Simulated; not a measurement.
Consider SrTl.

Input

```
crystal:
  lattice:
    - [3.9414898747, 0.0, 0.0]
    - [0.0, 3.9414898747, 0.0]
    - [0.0, 0.0, 3.9414898747]
  atoms:
    - { symbol: Sr, position: [0.0, 0.0, 0.0] }
    - { symbol: Tl, position: [0.5, 0.5, 0.5] }
basis:
  ecutwfc: 500
kpoints:
  mp_grid: { grid: [10, 10, 10] }
hamiltonian:
  xc: r2scan
scf:
  occupations: { method: gaussian, width: 0.1 }
output:
  forces: true
  stress: true
  eigenvalues: true
  write_density: true
  write_potential: true
  elf: true
  volumetric_format: npy
```

Launched as:

```sh
dft run input.yaml --threads 1 --pin off --max-ram 2560MiB --backend cpu --events-out ev --progress --plain --runs-dir out
```

Below, planes, directions and counts refer to the conventional cell (a = 3.94 Å, b = 3.94 Å, c = 3.94 Å, α = 90.00°, β = 90.00°, γ = 90.00°).

Space group Pm-3m; changed on purpose from its base cell (volume × 0.91); computed pressure about 4 GPa in this cell; computed without spin polarisation.

These are results of DFT r2SCAN, scalar-relativistic, plane waves, PAW, not measurements.

### What will maps of the valence pseudo-density and electron localisation function show?

Sr–Tl (3.41 Å): the density is about 0.11 e/Å³ at the midpoint; the ELF is about 0.20 at the midpoint and 0.05 at its lowest between the atoms; no shared electron pair shows on this line.

### Does the calculation give a band gap?

It has no gap at the Fermi level at this level of theory.

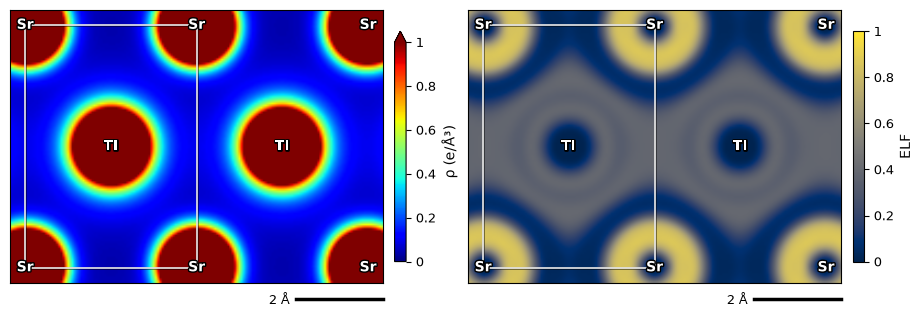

Computed valence pseudo-density and electron localisation function on the (101) plane of the conventional cell, in this order. 

Timing: the r2SCAN single point behind this (2 atoms in its input) needed 10 s on one thread of Arm Neoverse V2, with a peak memory of 0.46 GiB. The host was shared, so the time is rough. The program was a development build.
